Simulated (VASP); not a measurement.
**Energy of HfSb2 along an even scaling of the cell**

System: HfSb2 (P4/nmm, 6 atoms in the cell).
Method: Kohn-Sham DFT of a periodic cell, r2SCAN, VASP PAW PBE potentials, recommended, no spin polarisation (VASP 6.6.1).

The 7 runs differ only in the geometry, by an even scaling of the cell at fixed fractional positions. The structure derives from a Materials Project entry.

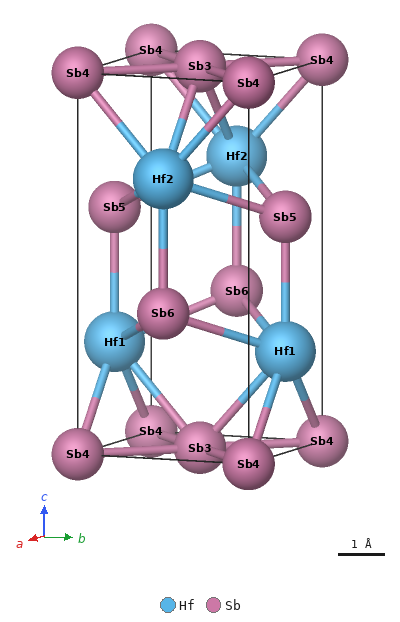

Figure 1. The structure of run 4 (ball-and-stick view of the cell of the calculation, seen slightly off an axis; atoms are numbered from 1 in the order of the input).

## INCAR of run 4
```
SYSTEM = HfSb2
ALGO     = Normal         ! electronic algorithm
EDIFF    = 1E-6           ! SCF threshold, eV
ENCUT    = 520            ! plane-wave cutoff, eV
ISIF     = 2              ! what is computed and relaxed
ISMEAR   = -1             ! smearing method
LASPH    = .TRUE.         ! aspherical terms in the spheres
LCHARG   = .FALSE.        ! write CHGCAR
LMIXTAU  = .TRUE.       
LREAL    = .FALSE.        ! projectors in reciprocal space
LWAVE    = .FALSE.        ! write WAVECAR
METAGGA  = R2SCAN         ! meta-GGA
NBANDS   = 29             ! bands
NELM     = 60             ! most SCF steps
PREC     = Accurate       ! precision mode
SIGMA    = 0.05           ! smearing width, eV
```

## KPOINTS of run 4
```
k-points
0
G
  7 7 3
  0 0 0
```

## POSCAR of run 4
```
HfSb2
1.0
    4.1232830300      0.0000000000      0.0000000000
    0.0000000000      4.1232830300      0.0000000000
    0.0000000000      0.0000000000      8.5336688000
Hf Sb
2 4
Direct
    0.5000000000      0.0000000000      0.2653159900
    0.0000000000      0.5000000000      0.7346840100
    0.5000000000      0.5000000000      0.0000000000
    0.0000000000      0.0000000000      0.0000000000
    0.5000000000      0.0000000000      0.6181241600
    0.0000000000      0.5000000000      0.3818758400
```

Command:
```bash
cat potpaw_PBE.64/Hf_pv/POTCAR potpaw_PBE.64/Sb/POTCAR > POTCAR
mpirun -np 1 vasp_std > vasp.out
```

Lattice vectors (Å) and fractional positions of run 4:
```
   4.123283    0.000000    0.000000
   0.000000    4.123283    0.000000
   0.000000    0.000000    8.533669
Hf  0.500000  0.000000  0.265316
Hf  0.000000  0.500000  0.734684
Sb  0.500000  0.500000  0.000000
Sb  0.000000  0.000000  0.000000
Sb  0.500000  0.000000  0.618124
Sb  0.000000  0.500000  0.381876
```

Run 6 has the same physical settings and fractional positions; its lattice vectors (Å) are:
```
   4.177543    0.000000    0.000000
   0.000000    4.177543    0.000000
   0.000000    0.000000    8.645967
```

## Results, with one run withheld

```tsv
run	volume per atom (Å³)	free energy per atom, from the lowest run given (meV)	pressure (GPa)
1	22.730	29.24	6.73
2	23.214	12.69	4.28
3	23.697	3.17	2.07
4	24.181	0.00	0.08
5	24.664	2.54	−1.72
6	25.148	?	?
7	25.632	22.52	−4.79
```

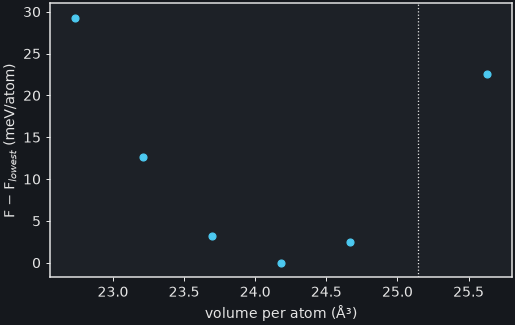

Figure 2. Free energy per atom of the runs given; the dotted line marks run 6.

What should run 6 give?

A cubic polynomial in V^(−2/3) (the Birch–Murnaghan form), fitted to the 6 runs given, misses them by at most 0.01 meV per atom. With x = V^(−2/3) − 0.12023 Å⁻², it reads F = 0.55552 + 1578.1 x + 1.1219e+06 x² + 1.1547e+06 x³ (meV per atom). At run 6 it gives 10.21 meV per atom, and the run itself gives 10.22. The slope of the fit gives a pressure −dF/dV of −3.34 GPa there, and the run prints −3.34 GPa. The fit has its minimum at 24.200 Å³ per atom, where V d²F/dV² gives 94.1 GPa. Cell shape and fractional positions are held, so this is the stiffness under even scaling; the relaxed bulk modulus wasn't computed.

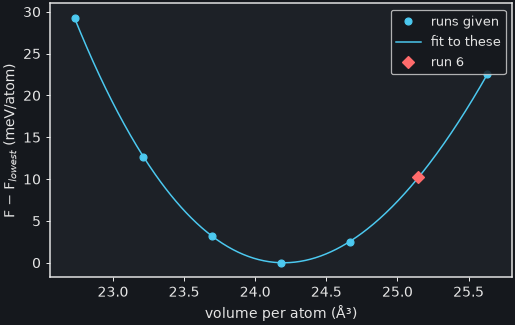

Figure 3. The fit and the withheld run.

## OSZICAR and lines of OUTCAR (run 6)
```
N       E                     dE             d eps       ncg     rms          rms(c)
DAV:   1     0.663606840176E+02    0.66361E+02   -0.18486E+04   984   0.148E+03
DAV:   2    -0.186727970655E+03   -0.25309E+03   -0.25048E+03  1120   0.321E+02
DAV:   3    -0.203375819217E+03   -0.16648E+02   -0.16536E+02  1256   0.662E+01
DAV:   4    -0.203726068973E+03   -0.35025E+00   -0.34904E+00  1248   0.115E+01
DAV:   5    -0.203734732055E+03   -0.86631E-02   -0.86614E-02  1352   0.174E+00    0.501E+01
DAV:   6    -0.198606110004E+03    0.51286E+01   -0.51055E+00  1280   0.110E+01    0.295E+01
DAV:   7    -0.193078565815E+03    0.55275E+01   -0.31272E+00  1200   0.110E+01    0.190E+00
DAV:   8    -0.195470453022E+03   -0.23919E+01   -0.33988E+00  1120   0.906E+00    0.985E+00
DAV:   9    -0.195215455831E+03    0.25500E+00   -0.10672E-01  1272   0.217E+00    0.722E+00
DAV:  10    -0.195359685571E+03   -0.14423E+00   -0.10206E+00  1304   0.546E+00    0.673E-01
DAV:  11    -0.195299516177E+03    0.60169E-01   -0.12966E-01  1152   0.284E+00    0.138E+00
DAV:  12    -0.195384362704E+03   -0.84847E-01   -0.11363E-01  1208   0.183E+00    0.824E-01
DAV:  13    -0.195383113447E+03    0.12493E-02   -0.19674E-02  1168   0.107E+00    0.791E-01
DAV:  14    -0.195385391802E+03   -0.22784E-02   -0.37570E-03  1232   0.371E-01    0.544E-01
DAV:  15    -0.195388585895E+03   -0.31941E-02   -0.81980E-03  1216   0.662E-01    0.177E-01
DAV:  16    -0.195389402375E+03   -0.81648E-03   -0.10069E-03  1248   0.207E-01    0.101E-01
DAV:  17    -0.195389353032E+03    0.49343E-04   -0.39657E-05  1256   0.392E-02    0.110E-01
DAV:  18    -0.195389388619E+03   -0.35587E-04   -0.24880E-04  1312   0.730E-02    0.148E-02
DAV:  19    -0.195389383871E+03    0.47478E-05   -0.58492E-05  1416   0.420E-02    0.254E-02
DAV:  20    -0.195389391345E+03   -0.74741E-05   -0.24569E-06  1064   0.128E-02    0.173E-02
DAV:  21    -0.195389392994E+03   -0.16491E-05   -0.11704E-06   904   0.854E-03    0.145E-02
DAV:  22    -0.195389393770E+03   -0.77626E-06   -0.42115E-06  1080   0.104E-02
   1 F= -.19538939E+03 E0= -.19537790E+03  d E =-.229813E-01
[... from OUTCAR:]
  free energy    TOTEN  =      -195.38939377 eV
  energy without entropy =     -195.36641249  energy(sigma->0) =     -195.37790313
 E-fermi :   7.4408     XC(G=0): -11.1231     alpha+bet :-13.0271
  free  energy   TOTEN  =      -195.3893937702 eV
  energy  without entropy=     -195.3664124912  energy(sigma->0) =     -195.37790313
```

Notes: Spin–orbit coupling is left out, which matters for Hf.

Wall times with 6 atoms in the input: r2SCAN single point, 2.5 min; r2SCAN equation of state (6 runs), 2.2 to 2.7 min each. They ran on one MPI rank of Intel Xeon 6975P-C (Granite Rapids). The times give a sense of scale, and aren't a controlled comparison. The hosts were shared with other jobs, which can slow a run.
